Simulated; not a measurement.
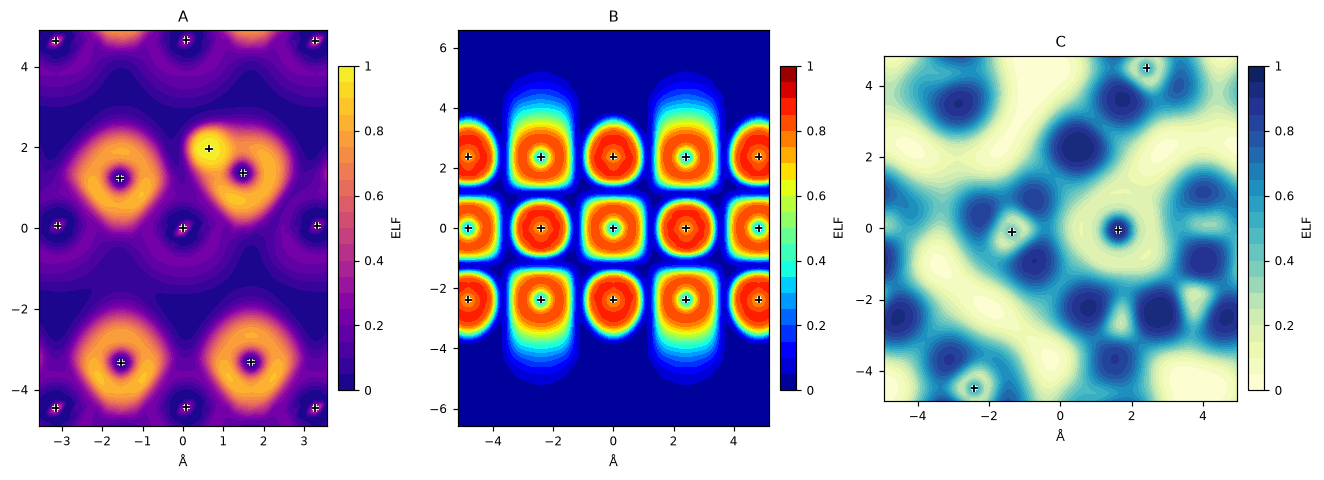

The electron localisation function of 3 systems, each on a plane through atoms (crosses mark nuclei in the plane).

These are results of DFT PBE, scalar-relativistic, plane waves, PAW, not measurements.

System 1: Ga₈HN₈ (cell charge +1, with a compensating background) (cell with a defect), the (011̄) plane of the calculation cell. 

System 2: CuSi₃₂ (cell with a defect), the (100) plane of the calculation cell. The program warned that a starting moment wasn't kept; spin-polarised, but the moments vanished.

```
Si Cu
1.0
    -5.77692    3.33531    6.36502
     5.77692   -3.33531    6.36502
     3.85128    6.67061   -6.36502
Si Cu
32 1
Direct
  0.24083 0.07187 0.25191
  0.73978 0.57318 0.24966
  0.11592 0.44775 0.50068
  0.61522 0.94706 0.49928
  0.49008 0.32348 0.75027
  0.98888 0.81990 0.74800
  0.86259 0.19786 0.99999
  0.36593 0.69727 0.99998
  0.32438 0.49082 0.25101
  0.82255 0.98867 0.24975
  0.19746 0.86204 0.49664
  0.70078 0.36536 0.50329
  0.57279 0.73890 0.75022
  0.07335 0.23979 0.74896
  0.94619 0.61708 0.99997
  0.44837 0.11387 0.99996
  0.42958 0.26083 0.25162
  0.92650 0.75978 0.24965
  0.30288 0.63474 0.50069
  0.80217 0.13404 0.49927
  0.67681 0.51010 0.75028
  0.17792 0.00916 0.74829
  0.05216 0.38705 0.99999
  0.55266 0.88401 0.99998
  0.51098 0.67716 0.24978
  0.01012 0.17656 0.25102
  0.38794 0.05240 0.50356
  0.88434 0.54879 0.49636
  0.75909 0.92553 0.74895
  0.26119 0.42737 0.75019
  0.13601 0.80146 0.99996
  0.63260 0.30381 0.99996
  0.12451 0.12336 0.99992
```

System 3: CaO (slab), the (110) plane of the calculation cell, a cut from vacuum to vacuum. 

```xyz
24
Lattice="6.8320 0.0000 0.0000 0.0000 6.8320 0.0000 0.0000 0.0000 20.8309" Properties=species:S:1:pos:R:3 pbc="T T T"
Ca    1.7080    1.7080    7.9999
Ca    1.7080    5.1240    7.9999
Ca    5.1240    1.7080    7.9999
Ca    5.1240    5.1240    7.9999
O     3.4160    3.4160    7.9999
O     3.4160    0.0000    7.9999
O     0.0000    3.4160    7.9999
O     0.0000    0.0000    7.9999
Ca    3.4160    3.4160   10.3728
Ca    3.4160    0.0000   10.3728
Ca    0.0000    3.4160   10.3728
Ca    0.0000    0.0000   10.3728
O     5.1240    5.1240   10.3753
O     5.1240    1.7080   10.3753
O     1.7080    5.1240   10.3753
O     1.7080    1.7080   10.3753
Ca    5.1240    5.1240   12.7521
Ca    5.1240    1.7080   12.7521
Ca    1.7080    5.1240   12.7521
Ca    1.7080    1.7080   12.7521
O     0.0000    0.0000   12.7385
O     0.0000    3.4160   12.7385
O     3.4160    0.0000   12.7385
O     3.4160    3.4160   12.7385
```

> Which map belongs to which system?

Panel A is system 1, Ga₈HN₈: the plane holds Ga, N and H. N–H (1.05 Å): the ELF climbs to about 1 towards the hydrogen, as it does in any bond to H; a covalent bond by its length. Panel B is system 3, CaO: the plane holds Ca and O. Ca–O (2.38 Å): the ELF peaks at about 0.85 in the valence shell of O, 0.6 Å from its nucleus, and is about 0.10 at the midpoint (an ionic contact with no shared pair). Panel C is system 2, CuSi₃₂: the plane holds Si and Cu.

Cost: 3 timed runs behind this (PBE relaxation; inputs of 17 to 33 atoms) took 21 s to 3.1 min of wall time each, on 4 threads of various Arm Neoverse and Intel Xeon processors. Launch command of the longest: `dft run input.yaml --threads 4 --pin off --max-ram 10240MiB --backend cpu --events-out ev --progress --plain --runs-dir out`. The hosts were shared, and the program was a development build.
